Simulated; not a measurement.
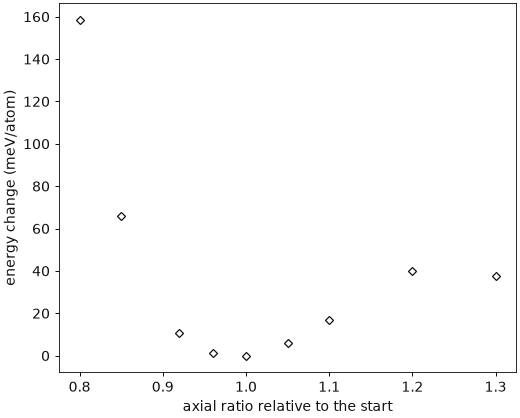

**Figure.** Energy change against relative axial ratio for Si, space group I4/mmm (No. 139).

The energy change is 158 meV/atom at relative axial ratio 0.80 and 38 meV/atom at 1.30; the lowest computed point is at relative axial ratio 1.00 (0 meV/atom); the curve passes over a maximum at 1.20 (40 meV/atom) and turns down again towards the edge of the range.

Method: deformation of a crystal at fixed volume, lengths along the axis scaled against those across it, fractional coordinates fixed, by plane-wave density functional theory with PAW datasets, free energies less that of the undisturbed cell; scalar-relativistic. Level: PBE with D3(BJ), no spin polarisation.

- wave cutoff: 420 eV
- k mesh: 26×26×26
- occupations: Gaussian
- smearing width: 0.15 eV
- k shift: (0, 0, 0) (mesh steps)
- start: as given
- path: tetragonal
- axis direction: (0, 0, 1) (Cartesian unit vector)

Structure:
```yaml
crystal:
  lattice:
    - [-1.62691, 1.62691, 1.32033]
    - [1.62691, -1.62691, 1.32033]
    - [1.62691, 1.62691, -1.32033]
  atoms:
    - { symbol: Si, position: [0.00000, 0.00000, 0.00000] }
```

Keep in mind: reference crystal is not relaxed; the atomic fractions, and in a volume scan the shape, are frozen while scaling, which makes layered, chain and framework solids too stiff.

Timing: 9 of the runs behind this (PBE+D3(BJ) single point) needed 12 to 13 s of wall time each (median 12 s), on one thread (processor not recorded). The program was a development build.
